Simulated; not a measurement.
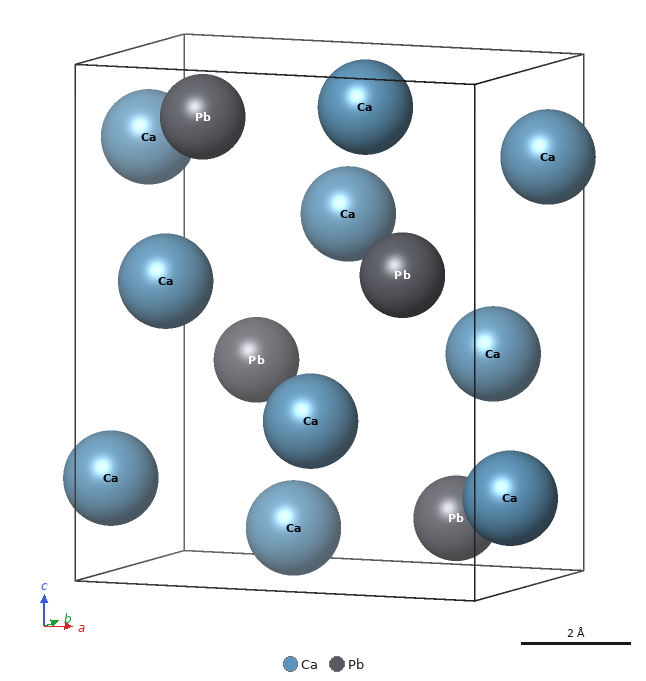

We look at a spheres-only model of the crystal slightly off an axis. Thin lines show the conventional unit cell, with boundary atoms drawn in all their periodic places.

### Count the atoms and give the formula.

Ca2Pb. The cell holds 8 Ca, 4 Pb, counting shared atoms by their share.

### Which of the Bravais lattices applies?

Primitive orthorhombic.

### Determine the space group.

Pnma (No. 62), with Ca on 4c, Ca on 4c and Pb on 4c.

The cell started as a structure listed in the Materials Project. Earlier steps of the study may have refined or changed the cell and positions. The program was used for an electronic-structure calculation on it.

Timing: a run of the PBE single point behind this (12 atoms in its input) took 23 s on one thread of Arm Neoverse V1, with a peak memory of 0.68 GiB. The host was shared with other jobs. The program was a development build.
